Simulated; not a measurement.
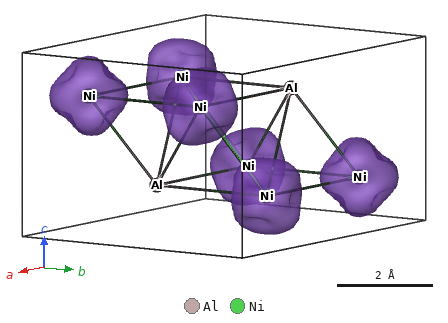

Figure 1: AlNi₃. Isosurface of the spin density at −0.02 e/Å³ (purple), seen at an oblique angle. Sticks mark near contacts.

Space group P6₃/mmc; a cell that goes back to a database of computed crystals (as listed there, or changed since), not necessarily the ambient phase; spin-polarised.

All numbers below come from DFT r2SCAN, scalar-relativistic, plane waves, PAW.

In a PAW calculation such maps are meaningful between the atoms, not at the nuclei.

Describe the spin distribution.

Answer. The largest spin moments sit on Ni: −0.3 μB (×6) in one cell of 8 atoms: parallel main moments (a ferromagnetic arrangement) in this solution. The cell of the calculation (8 atoms) carries 1.7 μB of net spin moment.

The r2SCAN relaxation behind this (8 atoms in its input) needed 3.8 min of wall time on 2 threads of virtual AMD Turin (Zen 5), with a peak memory of 2.1 GiB. The host was shared, and the program was a development build.
